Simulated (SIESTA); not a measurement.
# A series of single points on TeO2

System: TeO2 (P4₁2₁2, 12 atoms in the cell).
Method: Kohn-Sham DFT of a periodic cell, LDA, PseudoDojo 0.4 standard, converted to PSML, no spin polarisation (SIESTA 5.4.2).

The 7 runs differ only in the geometry, by an even scaling of the cell at fixed fractional positions. The structure derives from an entry of the Crystallography Open Database.

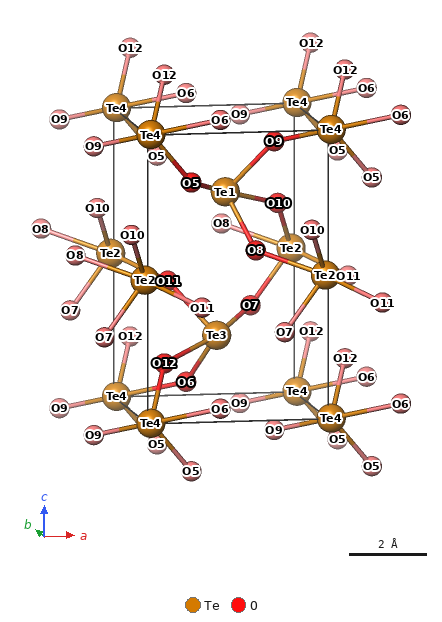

Figure 1. The structure of run 4 (ball-and-stick view of the cell of the calculation, seen slightly off an axis; neighbours outside the cell are drawn fainter; atoms are numbered from 1 in the order of the input). An atom can appear more than once, as a periodic image.

### Input of run 4
```
SystemName                      TeO2
SystemLabel                     TeO2
NumberOfSpecies                 2
NumberOfAtoms                   12
%block ChemicalSpeciesLabel
  1  52 Te
  2   8 O
%endblock ChemicalSpeciesLabel

LatticeConstant                 1.0 Ang
%block LatticeVectors
     4.7960000000     0.0000000000     0.0000000000
     0.0000000000     4.7960000000     0.0000000000
     0.0000000000     0.0000000000     7.6260000000
%endblock LatticeVectors
AtomicCoordinatesFormat         Fractional
%block AtomicCoordinatesAndAtomicSpecies
     0.5200000000     0.4800000000     0.7500000000  1  Te
     0.9800000000     0.9800000000     0.5000000000  1  Te
     0.4800000000     0.5200000000     0.2500000000  1  Te
     0.0200000000     0.0200000000     0.0000000000  1  Te
     0.2680000000     0.1420000000     0.8180000000  2  O
     0.3580000000     0.7680000000     0.0680000000  2  O
     0.7320000000     0.8580000000     0.3180000000  2  O
     0.6420000000     0.2320000000     0.5680000000  2  O
     0.7680000000     0.3580000000     0.9320000000  2  O
     0.8580000000     0.7320000000     0.6820000000  2  O
     0.2320000000     0.6420000000     0.4320000000  2  O
     0.1420000000     0.2680000000     0.1820000000  2  O
%endblock AtomicCoordinatesAndAtomicSpecies

%block kgrid.MonkhorstPack
    4   0   0  0.0
    0   4   0  0.0
    0   0   3  0.0
%endblock kgrid.MonkhorstPack
XC.Functional                   LDA
XC.Authors                      PW92
PAO.BasisSize                   DZP
PAO.EnergyShift                 0.003 Ry
Mesh.Cutoff                     800 Ry
OccupationFunction              FD
ElectronicTemperature           0.05 eV
MaxSCFIterations                120
SCF.MustConverge                false
SCF.Mixer.Method                Pulay
SCF.Mixer.Weight                0.25
SCF.Mixer.History               8
SCF.DM.Tolerance                5.0e-05
SCF.H.Tolerance                 1.0e-03 eV
WriteForces                     true
Charge.Mulliken                 end
%block PAO.Basis
  Te 4
  n=5 0 2
    5.613 0.000
  n=5 1 2
    7.253 0.000
  n=4 2 2
    3.260 0.000
  n=5 2 1
    7.253
%endblock PAO.Basis
```

Command:
```bash
siesta TeO2.fdf > TeO2.out 2>&1
```

Run 6 differs from it as follows:
```diff
-     4.7960000000     0.0000000000     0.0000000000
-     0.0000000000     4.7960000000     0.0000000000
-     0.0000000000     0.0000000000     7.6260000000
+     4.8591125007     0.0000000000     0.0000000000
+     0.0000000000     4.8591125007     0.0000000000
+     0.0000000000     0.0000000000     7.7263536135
```

### Results, with one run withheld

```tsv
run	volume per atom (Å³)	free energy per atom, from the lowest run given (meV)	pressure (GPa)	gap on the mesh (eV)
1	13.740	55.43	15.15	2.86
2	14.033	31.63	11.03	2.77
3	14.325	14.93	7.35	2.68
4	14.618	4.60	4.04	2.60
5	14.910	0.00	1.06	2.51
6	15.202	?	?	?
7	15.495	5.72	−4.01	2.34
```

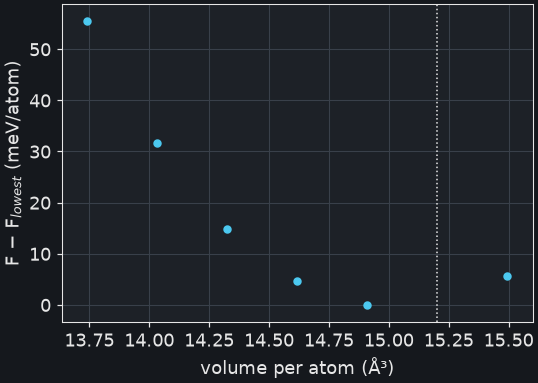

Figure 2. Free energy per atom of the runs given; the dotted line marks run 6.

Fit the runs given and predict run 6.

A cubic polynomial in V^(−2/3) (the Birch–Murnaghan form), fitted to the 6 runs given, misses them by at most 0.02 meV per atom. With x = V^(−2/3) − 0.16816 Å⁻², it reads F = 7.986 + 4284.8 x + 5.5146e+05 x² + 6.4518e+05 x³ (meV per atom). At run 6 it gives 0.53 meV per atom, and the run itself gives 0.55. The slope of the fit gives a pressure −dF/dV of −1.61 GPa there, and the run prints −1.61 GPa. The fit has its minimum at 15.023 Å³ per atom, where V d²F/dV² gives 139 GPa. Cell shape and fractional positions are held, so this is the stiffness under even scaling; the relaxed bulk modulus wasn't computed. The gap on the mesh goes, without turning, from 2.86 eV in run 1 to 2.34 eV in run 7; run 6 has 2.43 eV. These are gaps of this functional on this mesh, which can miss the band edges; they aren't the measured gap.

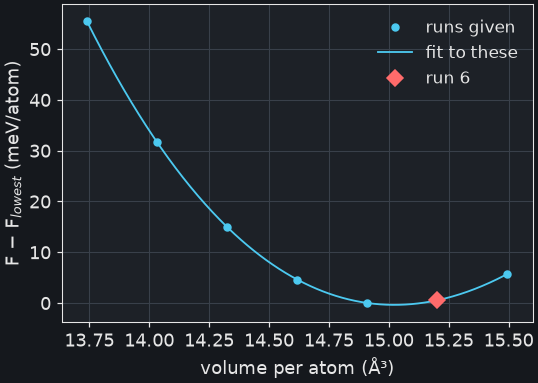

Figure 3. The fit and the withheld run.

### Some lines of the output (run 6)
```
[...]
outcell: Cell volume (Ang**3)        :    182.4267
stepf: Fermi-Dirac step function
siesta: Etot    =    -14944.742745
siesta: FreeEng =    -14944.742745
        iscf     Eharris(eV)        E_KS(eV)     FreeEng(eV)     dDmax    Ef(eV) dHmax(eV)
siesta: E_KS(eV) =           -14969.6803
siesta: E_KS - E_eggbox =    -14969.6803
siesta: Etot    =    -14969.680251
siesta: FreeEng =    -14969.680251
siesta:         Fermi =      -5.128974
siesta: Cell volume =        182.426737 Ang**3
    Orbital volume contribution        =           5.794619 eV
```

Notes: Points of doubt noted for this run: mulliken charges of long orbitals. With a small basis of atomic orbitals these values can differ much from converged plane-wave results.

Time and hardware: 7 timed runs behind this (LDA single point; inputs of 12 atoms) took 1.8 to 2.3 min of wall time each (median 2.2 min), on one thread of Arm Neoverse V1. Launch command of the longest: `siesta < TeO2.fdf > TeO2.out 2>&1`. The hosts were shared, so the times are rough.
